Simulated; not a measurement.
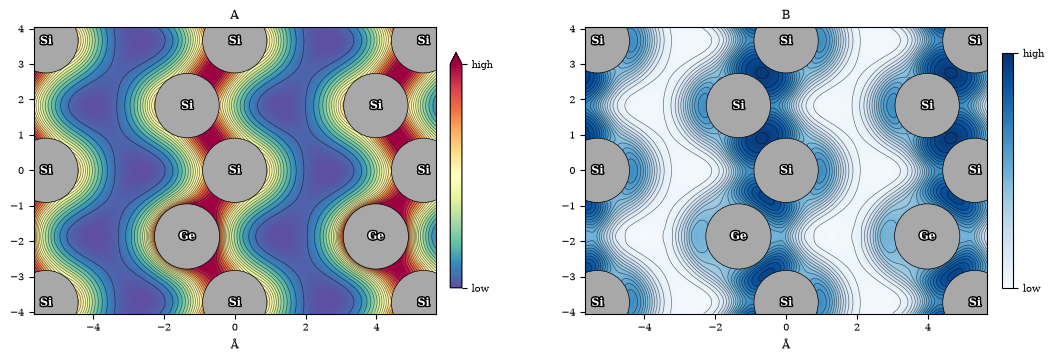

Si$_{7}$Ge: 2 fields on the (101̄) plane of the conventional cell, with unlabelled colour scales. Grey discs cover the atomic cores.

Space group P-42m; a point of a scan over the structure, not its minimum; a cell that goes back to a database of computed crystals (as listed there, or changed since), not necessarily the ambient phase; computed pressure about 13 GPa in this cell; PAW files of the earlier set (soft_1).

The calculation used DFT PBEsol, scalar-relativistic, plane waves, PAW.

```
CELL_PARAMETERS angstrom
5.32847 0.00000 0.00000
0.00000 5.32847 0.00000
0.00000 0.00000 5.11852
ATOMIC_POSITIONS crystal
Si 0.25260 0.25260 0.25260
Si 0.00000 0.50000 0.50000
Si 0.50000 0.50000 0.00000
Si 0.50000 0.00000 0.50000
Si 0.74740 0.25260 0.74740
Si 0.74740 0.74740 0.25260
Si 0.25260 0.74740 0.74740
Ge 0.00000 0.00000 0.00000
```

### Match the panels to the quantities (electron localisation function and valence pseudo-density).

Panel A: valence pseudo-density. Panel B: electron localisation function. From the grid: Si–Si (2.27 Å): ρ at the midpoint is about 0.63 e/Å³; the ELF peaks at about 0.95 between the atoms. Si–Ge (2.30 Å): ρ is about 0.61 e/Å³ halfway; the ELF peaks at about 0.90 between the atoms.

The PBEsol single point behind this (8 atoms in its input) took 44 s of wall time on 2 threads of Arm Neoverse N1, with a peak memory of 0.51 GiB. Command: `dft run input.yaml --threads 2 --pin off --max-ram 4096MiB --backend cpu --events-out ev --progress --plain --runs-dir out`. The host was shared, and the program was a development build.
